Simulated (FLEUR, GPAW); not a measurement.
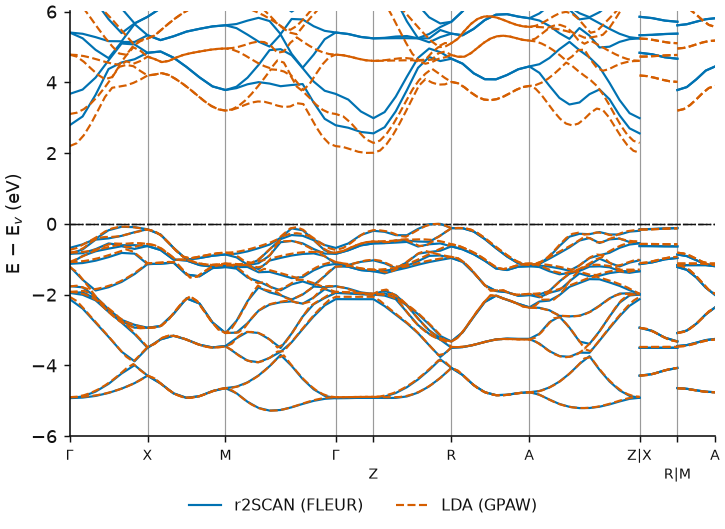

Band structures of BiOBr, space group P4/nmm (No. 129), 6 atoms in the cell (a = 3.916 Å, c = 8.077 Å (tetragonal axes)), by two methods on the same cell. Each is counted from its own valence-band top.

Question: What changes from one method to the other?

Answer: r2SCAN (FLEUR) gives a gap of 2.56 eV along the path and LDA (GPAW) gives a gap of 2.01 eV along the path.

Settings. r2SCAN (FLEUR): all-electron, no spin polarisation, no spin-orbit coupling, 7×7×4 k mesh, Fermi-Dirac smearing of 0.05 eV (FLEUR MaX-R8.1 (later development tree)). LDA (GPAW): PAW data sets generated in the run's folder for this functional, no spin polarisation, no spin-orbit coupling, 4×4×2 k mesh, 800 eV cutoff, Fermi-Dirac smearing of 0.05 eV (GPAW).

The two runs differ in program as well. Spin-orbit coupling is left out, which matters for Bi and Br. r2SCAN (FLEUR): the meta-GGA is that of a development version, with a GGA for the radial functions and cores and without core tails. LDA (GPAW): the k mesh is coarse.

Wall time with 6 atoms in the input: LDA band structure in GPAW, 6.2 min on one thread of Intel Xeon at 2.8 GHz (Skylake/Cascade Lake). Time covers all that its run computed. The hosts were shared with other jobs.
